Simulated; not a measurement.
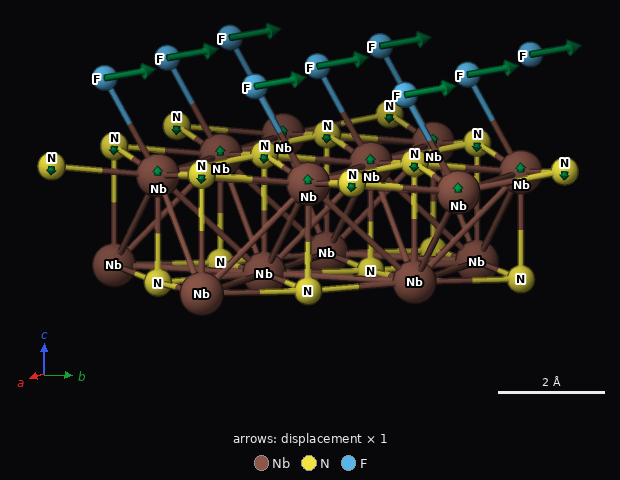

A constrained relaxation of a slab of composition Nb4N4F (cut from the Fm-3m phase). The starting structure is drawn; green arrows show the displacements, at their true length.

A ball-and-stick model of the atoms within 5.8 Å of the atom that moves most (axes of the 3 × 3 repeat of the cell, outlined in the plane, without the vacuum), seen slightly off an axis.

Case: F put at a bridge Nb-N site. The slab is the (1 0 0) face of NbN with F on it. 4 atoms are held fixed.

Computed with an electronic-structure code, DFT PBEsol, scalar-relativistic, plane waves, PAW. Set-up: plane-wave cutoff 420 eV; k-point mesh 9 × 9 × 1; occupations gaussian; smearing width 0.1 eV; no spin polarisation; dipole correction; atoms relaxed in a fixed cell; force threshold 0.03 eV/Å; at most 70 steps.

Describe the change and its energy.

The energy falls by 2.281 eV per cell of the calculation in 7 geometry steps. The largest force component left free by the constraints goes from 4.6 to 0.0086 eV/Å. The largest move is that of the F atom, 1.09 Å within the plane. Largest moves by element: F 1.09 Å, Nb 0.20 Å, N 0.18 Å. The cell doesn't change. Some distances before and after: F–Nb 2.218 → 1.853 Å, Nb–Nb 2.965 → 3.147 Å, N–Nb 2.058 → 2.235 Å, N–Nb 2.287 → 2.172 Å. Among the angles between lasting bonds that change: Nb–N–Nb 165.0° → 175.4°, Nb–N–Nb 82.5° → 92.3°. The run took 65 s on 2 threads of Intel(R) Xeon(R) 6975P-C (Granite Rapids), on a shared host, peak memory 0.68 GiB.

Limits of the set-up: the cell has an odd number of electrons but was run without spin polarisation; the periodic images lie only 3.1 Å apart, so the values are limited by the cell's size.
